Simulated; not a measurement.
# Cs2O: biaxial against axial strain, part 2 of 2

This session takes Cs2O and sets out to map the energy over biaxial and axial strain.

DFT PBE, scalar-relativistic, plane waves, PAW. Earlier steps stand in the parts before.

## 14. At p = -0.025, q = -0.050

input.yaml reads:

```yaml
crystal:
  lattice:
    - [2.0747991306, 1.1978858366, 6.0135]
    - [-2.0747991306, 1.1978858366, 6.0135]
    - [0.0, -2.3957716731, 6.0135]
  atoms:
    - { symbol: Cs, position: [0.256, 0.256, 0.256] }
    - { symbol: Cs, position: [0.744, 0.744, 0.744] }
    - { symbol: O, position: [0.0, 0.0, 0.0] }
basis:
  ecutwfc: 420
kpoints:
  mp_grid: { grid: [9, 9, 9] }
hamiltonian:
  xc: pbe
scf:
  occupations: { method: gaussian, width: 0.05 }
output:
  forces: true
  stress: true
  eigenvalues: true
```

Standard output, cut to the lines that bear on the results:

```text
[...]
SCF converged after 7 iterations
Free energy (F): -11909.230577 eV
[...]
E sigma→0 (E₀):  -11909.230577 eV
Fermi energy:    7.986325 eV
[...]
--- Forces (eV/Å), atoms counted from 1 ---
  atom   1  Cs     0.00000000    -0.00000000    -0.48631409
  atom   2  Cs     0.00000000     0.00000000     0.48631409
  atom   3  O     -0.00000000     0.00000000     0.00000000
[...]
--- Stress (GPa, compression-positive) ---
        3.811522       0.000000       0.000000
        0.000000       3.811522       0.000000
        0.000000       0.000000       4.706978
  P = ⅓ Tr σ = 4.1100 GPa (41.100 kbar)
--- Band table (eV; the first three rows and the last of 85) ---
  k-point 0: bands = ["-14.4657", "-13.9154", "-7.6519", "-1.8625", "-0.6496", "-0.6496", "-0.3084", "-0.3084", "-0.0320", "6.0670", "6.3588", "6.3588", "8.7451", "10.9725", "11.9312", "11.9312"]
[...]
```

It took 2.8 s on 1 thread of an x86-64 CPU, shared host; peak memory 0.48 GiB.

## 15. p = -0.025, q = 0.000

input.yaml, as its differences from that of step 14:

```diff
@@ -2,5 +2,5 @@
   lattice:
-    - [2.0747991306, 1.1978858366, 6.0135]
-    - [-2.0747991306, 1.1978858366, 6.0135]
-    - [0.0, -2.3957716731, 6.0135]
+    - [2.0747991306, 1.1978858366, 6.33]
+    - [-2.0747991306, 1.1978858366, 6.33]
+    - [0.0, -2.3957716731, 6.33]
   atoms:
```

Standard output, cut to the lines that bear on the results:

```text
Warning: RAYON_NUM_THREADS=1 ignored (pool sized by the plan → 1); use --threads N
[...]
Pseudopotentials: kind: paw
Pseudopotential: Cs, paw, valence charge 9, recommended cutoff 420 eV (normal), Cs.paw
Pseudopotential: O, paw, valence charge 6, recommended cutoff 420 eV (normal), O.paw
Functional definition: PBE
[...]
Crystal: 3 atoms, lattice volume = 94.394 Å³
Basis set: ecut = 420 eV, 1821 PW (Γ), FFT grids on a1−a3, a2−a3, a3, exchange–correlation on 60×60×96 points (8 copies of the dense FFT grid, shifted against one another)
Bands: 16, of which v1, the nominal top of the filled ones, is band 12 counted from 1 (11 counted from 0)
Symmetry: 12 space group operations
Space group: R-3m (ITA 166), of the structure as read, at distance tolerance 4.6e-5 Å
k-points: 85 of 729
[...]
SCF iter   1: F=—  HF=-11909.343869 eV  |F-HF|=—  |Δ(HF+E_count)|=         —  Δρ=4.72e-3  dr2=3.33e-2  ethr=1.77e-3  ⟨swp⟩=8.2  Hψ=8241  notcnv=0
[...]
SCF iter   7: F=-11909.338561 eV  HF=-11909.338561 eV  |F-HF|=5.74e-8  |Δ(HF+E_count)|=   5.12e-7  Δρ=4.96e-6  dr2=7.83e-8  ethr=4.17e-10  ⟨swp⟩=6.0  Hψ=6758  notcnv=0
[...]
SCF converged after 7 iterations
Free energy (F): -11909.338561 eV
[...]
E sigma→0 (E₀):  -11909.338561 eV
Fermi energy:    7.373610 eV
[...]
--- Forces (eV/Å), atoms counted from 1 ---
  atom   1  Cs    -0.00000000    -0.00000000    -0.20623819
  atom   2  Cs     0.00000000     0.00000000     0.20623819
  atom   3  O     -0.00000000    -0.00000000     0.00000000
[...]
--- Stress (GPa, compression-positive) ---
        2.185121       0.000000       0.000000
        0.000000       2.185121       0.000000
        0.000000       0.000000       2.645569
  P = ⅓ Tr σ = 2.3386 GPa (23.386 kbar)
--- Band table (eV; the first three rows and the last of 85) ---
  k-point 0: bands = ["-14.9038", "-14.4979", "-8.0528", "-2.2195", "-1.1033", "-1.1033", "-0.8590", "-0.8590", "-0.7187", "5.7295", "6.0352", "6.0352", "8.0377", "10.4217", "11.6461", "11.6461"]
[...]
```

Wall time 2.7 s (1 thread of an x86-64 CPU, shared host); peak memory 0.45 GiB.

## 16. Point p = -0.025, q = 0.050

input.yaml, as its differences from that of step 15:

```diff
@@ -2,5 +2,5 @@
   lattice:
-    - [2.0747991306, 1.1978858366, 6.33]
-    - [-2.0747991306, 1.1978858366, 6.33]
-    - [0.0, -2.3957716731, 6.33]
+    - [2.0747991306, 1.1978858366, 6.6465]
+    - [-2.0747991306, 1.1978858366, 6.6465]
+    - [0.0, -2.3957716731, 6.6465]
   atoms:
```

Standard output, cut to the lines that bear on the results:

```text
[...]
SCF converged after 8 iterations
Free energy (F): -11909.387652 eV
[...]
E sigma→0 (E₀):  -11909.387652 eV
Fermi energy:    6.815361 eV
[...]
--- Forces (eV/Å), atoms counted from 1 ---
  atom   1  Cs    -0.00000000     0.00000000     0.08759186
  atom   2  Cs    -0.00000000    -0.00000000    -0.08759186
  atom   3  O     -0.00000000     0.00000000     0.00000000
[...]
--- Stress (GPa, compression-positive) ---
        1.009825       0.000000      -0.000000
        0.000000       1.009825      -0.000000
       -0.000000      -0.000000       0.708311
  P = ⅓ Tr σ = 0.9093 GPa (9.093 kbar)
--- Band table (eV; the first three rows and the last of 85) ---
  k-point 0: bands = ["-15.3250", "-15.0282", "-8.4007", "-2.5548", "-1.5396", "-1.5396", "-1.3663", "-1.3663", "-1.3452", "5.4259", "5.7606", "5.7606", "7.3899", "9.8971", "11.3664", "11.3664"]
[...]
```

It took 3.2 s on 1 thread of an x86-64 CPU, shared host; peak memory 0.48 GiB.

## 17. p = 0.000, q = -0.025

input.yaml, as its differences from that of step 16:

```diff
@@ -2,5 +2,5 @@
   lattice:
-    - [2.0747991306, 1.1978858366, 6.6465]
-    - [-2.0747991306, 1.1978858366, 6.6465]
-    - [0.0, -2.3957716731, 6.6465]
+    - [2.1279991083, 1.228600858, 6.17175]
+    - [-2.1279991083, 1.228600858, 6.17175]
+    - [0.0, -2.457201716, 6.17175]
   atoms:
```

Standard output, cut to the lines that bear on the results:

```text
[...]
SCF converged after 8 iterations
Free energy (F): -11909.354645 eV
[...]
E sigma→0 (E₀):  -11909.354645 eV
Fermi energy:    7.138674 eV
[...]
--- Forces (eV/Å), atoms counted from 1 ---
  atom   1  Cs     0.00000000     0.00000000    -0.14682420
  atom   2  Cs    -0.00000000    -0.00000000     0.14682420
  atom   3  O      0.00000000    -0.00000000    -0.00000000
[...]
--- Stress (GPa, compression-positive) ---
        1.326540       0.000000      -0.000000
        0.000000       1.326540      -0.000000
       -0.000000      -0.000000       2.202273
  P = ⅓ Tr σ = 1.6185 GPa (16.185 kbar)
--- Band table (eV; the first three rows and the last of 85) ---
  k-point 0: bands = ["-15.1679", "-14.7543", "-8.2024", "-2.5534", "-1.4949", "-1.4949", "-1.1968", "-1.1968", "-0.9932", "5.5240", "5.8226", "5.8226", "7.7637", "10.1569", "11.1423", "11.1423"]
[...]
```

It took 3.3 s on 1 thread of an x86-64 CPU, shared host; peak memory 0.47 GiB.

## 18. The scan collected

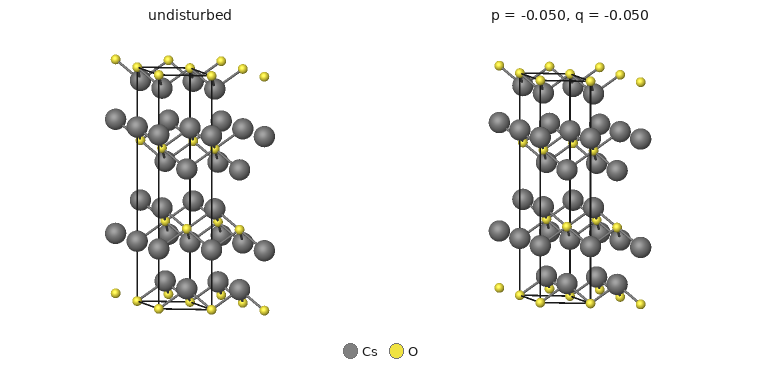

The undisturbed cell and the costliest point of the scan, at one scale, with neighbouring cells.

Energy above the undisturbed cell in meV/atom; points alike by symmetry are filled in, and a dash was not computed:

| p \ q | -0.050 | -0.025 | 0.000 | 0.025 | 0.050 |
| --- | --- | --- | --- | --- | --- |
| -0.050 | 97.0 | 68.1 | 45.2 | 28.0 | 16.3 |
| -0.025 | 50.6 | – | 14.6 | – | -1.8 |
| 0.000 | 22.8 | 9.2 | 0.0 | – | -6.1 |
| 0.025 | – | – | – | – | – |
| 0.050 | 9.9 | – | 7.1 | – | 16.4 |

Pressure in GPa:

```csv
p \ q,-0.050,-0.025,0.000,0.025,0.050
-0.050,6.4,5.2,4.1,3.2,2.3
-0.025,4.1,–,2.3,–,0.9
0.000,2.4,1.6,1.0,–,-0.2
0.025,–,–,–,–,–
0.050,-0.1,–,-0.9,–,-1.6
```

Gap on the mesh in eV:

```csv
p \ q,-0.050,-0.025,0.000,0.025,0.050
-0.050,1.72,1.62,1.53,1.44,1.35
-0.025,1.52,–,1.33,–,1.15
0.000,1.35,1.25,1.16,–,0.99
0.025,–,–,–,–,–
0.050,1.07,–,0.89,–,0.72
```

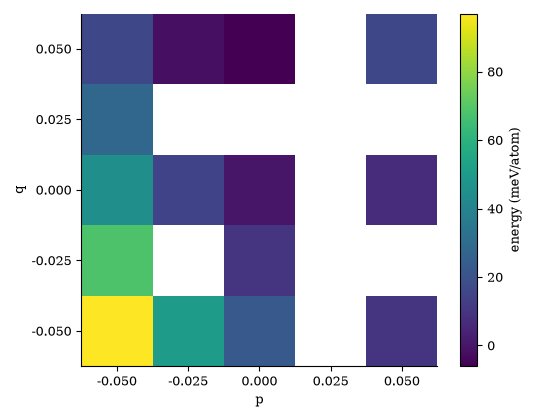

The energy map; blank cells were not computed.

## 19. What came out

What follows sums up all 2 parts.

| quantity | value |
| --- | --- |
| highest point | 97.0 meV/atom at (p, q) = (-0.050, -0.050) |
| lowest point away from the origin | -6.1 meV/atom at (0.000, 0.050) |

In words: Of the points run, the lowest is (0.000, 0.050), 6.1 meV/atom below the undisturbed cell, which was taken as given and not relaxed at this level. At |p| = |q| = 0.050, points where p and q have the same sign cost 56.7 meV/atom on average, those of opposite sign 13.1: stretching in the plane is cheaper with a contraction along z. The gap on the mesh runs from 0.72 to 1.72 eV over the map.
